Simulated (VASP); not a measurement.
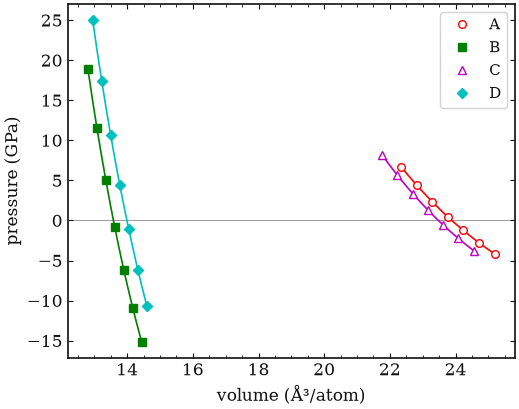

The plot gives the computed pressure against volume, with one curve for each compound, for HfS₂, Ta₂C, Ta₂N and ZrS₂ (all in space group P-3m1 (No. 164)). The labels are replaced by letters.

Method: plane-wave DFT, no spin polarisation; energies at scaled volumes of the given cell, shape and fractions fixed, counted from the fit's minimum, third-order Birch-Murnaghan fit (VASP 6.6.1). Level: PBE.

```
       setting                                 value
   occupations                           Fermi–Dirac
smearing width                               0.05 eV
    potentials  VASP PAW PBE potentials, recommended
   wave cutoff                                520 eV
```

Q: Which letter stands for which compound?

A: A: ZrS2; B: Ta2N; C: HfS2; D: Ta2C.

Caveats: shape and atomic fractions are frozen while scaling, which makes layered, chain and framework solids too stiff.

Wall-clock times with 3 atoms in the input: PBE single point (4 runs), 26 to 43 s each; PBE equation of state (28 runs), 29 s to 5.4 min each. They ran on one MPI rank of various AMD EPYC and Intel Xeon processors. This isn't a like-for-like benchmark. The hosts were shared with other jobs, which can slow a run.
